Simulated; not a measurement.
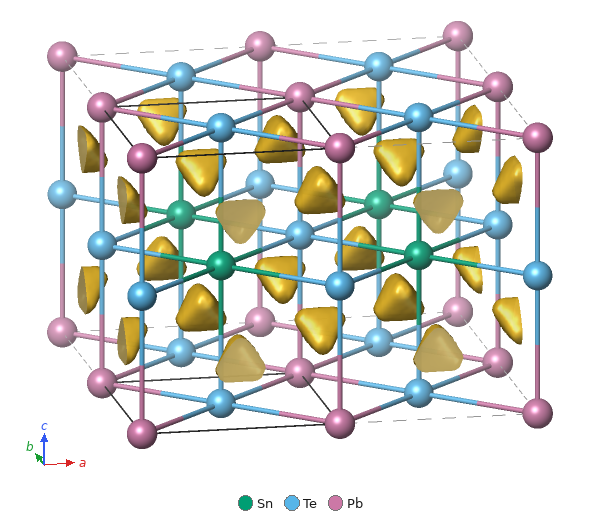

Bond-valence mismatch map for Ag+ in SnTe₂Pb (P4/mmm, No. 123): the yellow surface encloses the points where |V − 1| < 0.1 v.u. (2×2×1 cells, view slightly off an axis). Pale faces close the region where the drawn box cuts it.

At each point the valence sum V of an Ag+ ion is computed from the anions within 5 Å (s = exp((R0 − d)/b), R0 fitted to published crystal structures with b = 0.37 Å; R0: Ag+–Te 2.313 Å). Points too close to the other cations are excluded (2.2 Å from Sn, 2.2 Å from Pb). Ag+ is a guest here, not part of the formula. This is an empirical screen for pathways, not an energy calculation.

The cell is taken from coordinates from a relaxation at fixed volume with DFT PBE, scalar-relativistic, plane waves, PAW.

Space group P4/mmm (No. 123). a = 4.683 Å, b = 4.683 Å, c = 6.621 Å, α = 90.00°, β = 90.00°, γ = 90.00°
```json
{"atom": "Sn", "site": "1d", "symmetry": "4/mmm", "x": "0.5000", "y": "0.5000", "z": "0.5000"}
{"atom": "Te", "site": "1b", "symmetry": "4/mmm", "x": "0.0000", "y": "0.0000", "z": "0.5000"}
{"atom": "Te", "site": "1c", "symmetry": "4/mmm", "x": "0.5000", "y": "0.5000", "z": "0.0000"}
{"atom": "Pb", "site": "1a", "symmetry": "4/mmm", "x": "0.0000", "y": "0.0000", "z": "0.0000"}
```

What pathways for Ag+ does the map suggest at this level?

Answer. No path at this level: the regions are isolated pockets that do not connect across cells.

At which mismatch do paths open?

Answer. No path opens below 0.7 v.u. These are grid estimates, good to about 0.1 v.u.

Cost: the PBE fixed-volume relaxation behind this (4 atoms in its input) needed 35 s (wall time) on one thread of Intel Xeon Platinum 8488C (Sapphire Rapids). The command was `dft run input.yaml --threads 1 --pin off --max-ram 2560MiB --backend cpu --events-out ev --progress --plain --runs-dir out`. The host was shared, and the program was a development build.
